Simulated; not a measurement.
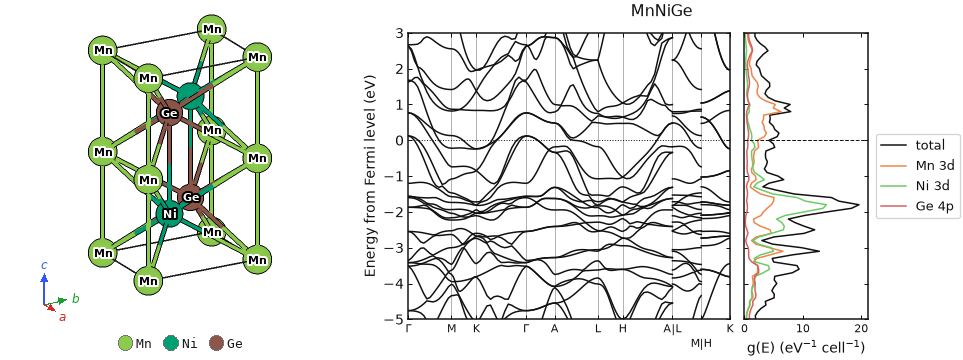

Band structure and density of states of MnNiGe, space group P6_3/mmc (No. 194), 6 atoms in the cell, beside the structure. Computed with an electronic-structure code: DFT PBE, scalar-relativistic, plane waves, PAW, spin-polarised, 12×12×8 k mesh, 420 eV cutoff, Gaussian smearing of 0.1 eV. Energies are counted from the Fermi level. The partial curves are projected on Löwdin-orthogonalised atomic shells.

A metal: 5 bands cross the Fermi level along this path. Bands cross the Fermi level on Γ–M, M–K, K–Γ, Γ–A, A–L, H–A, L–M and H–K, and not on L–H. At H the nearest levels lie 1.03 eV below and 0.47 eV above the Fermi level. The density of states at the Fermi level is about 5.2 per eV and cell (mean within 0.25 eV), or 0.86 per atom.

A lower state was found for this cell.

Cost: a run of the PBE single point behind this (6 atoms in its input) took 4.5 min of wall time on one thread of Arm Neoverse V2, with a peak memory of 1.2 GiB. The host was shared, and the program was a development build.
